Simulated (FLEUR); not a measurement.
System: CuO, space group C2/c (No. 15).

Starting cell:
```xyz
4
Lattice="2.8795 0.0000 0.0000 0.0391 2.8793 0.0000 0.0175 0.0172 5.1763" Properties=species:S:1:pos:R:3 pbc="T T T"
Cu    0.0195    1.4396    0.0000
Cu    1.4485    0.0086    2.5882
O     2.8881    0.0177    3.8817
O     0.0479    2.8788    1.2947
```

Calculation (FLEUR MaX-R8.1 (later development tree)): all-electron LAPW DFT, no spin polarisation; energies at scaled volumes of the given cell, shape and fractions fixed, counted from the fit's minimum, third-order Birch-Murnaghan fit. Level: LDA.

- k mesh: 9×9×5
- occupations: Fermi–Dirac
- smearing width: 0.05 eV
- potentials: all electron
- program settings: basis FLAPW, kmax 5.27 1/bohr

Describe the result: the energy against volume. The volume takes the values 10.09, 10.30, 10.73, 11.16, 11.37 Å³/atom.

A third-order Birch–Murnaghan fit gives V0 = 10.22 Å³/atom, B0 = 196 GPa and B′ = 4.7. The energy is 1.15 meV/atom at volume 10.09 Å³/atom and 64.64 meV/atom at 11.37 Å³/atom; the lowest computed point is at volume 10.30 Å³/atom (0.34 meV/atom), and no other minimum shows.

```tsv
volume (Å³/atom)	energy (meV/atom)
10.09	1.15
10.30	0.34
10.73	14.03
11.16	44.33
11.37	64.64
```

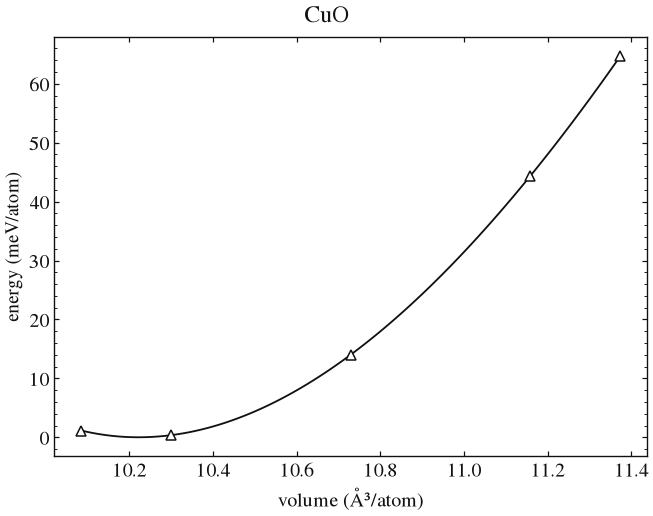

Keep in mind: the atomic fractions, and in a volume scan the shape, are frozen while scaling, which makes layered, chain and framework solids too stiff.
